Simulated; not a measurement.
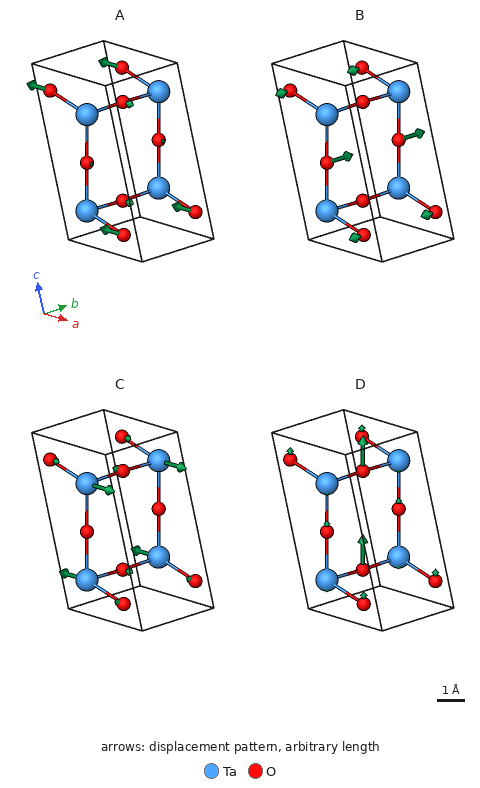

Four optical modes of solid Ta2O5 at the zone centre, in no order. The green arrows give the relative displacements of the atoms. A ball-and-stick model of the cell of the calculation, seen from a free direction.

All numbers below come from DFT PBEsol, scalar-relativistic, plane waves, PAW. Settings: plane-wave cutoff 420 eV; k-point mesh 8 × 8 × 4; occupations fixed; no spin polarisation.

Frequencies are those without the non-analytic (LO–TO) term.

**Order them from the lowest to the highest frequency (imaginary ones first).**

C (100 cm⁻¹), D (161 cm⁻¹), B (310 cm⁻¹), A (521 cm⁻¹). C, A_g: The O (1g) atoms stay at rest; all motion is along a; atoms of one kind move against one another, with no net shift of any sublattice; the kinetic energy is shared as Ta 99 %, O 1 %. D, B_u: The O (2n) and O (2m) and O (1g) sublattices move against the Ta sublattice, along [1 0 2]; it mainly bends the O–Ta bonds; the kinetic energy is shared as O 87 %, Ta 13 %. B, A_u: The Ta and O (2n) atoms hardly move; the O (1g) sublattice moves against the O (2m) sublattice, along b; it mainly bends the O–Ta bonds. A, B_u: The O (2m) sublattice moves against the O (2n) and O (1g) and Ta sublattices, along a; it stretches the O–Ta bonds (1.99 Å); the kinetic energy is shared as O 97 %, Ta 3 %. Not drawn: 1 imaginary level (23i cm⁻¹), so the structure is unstable.

Run time: the PBEsol phonon run behind this took 2.5 min on 4 threads (processor not recorded). The program was a development build.
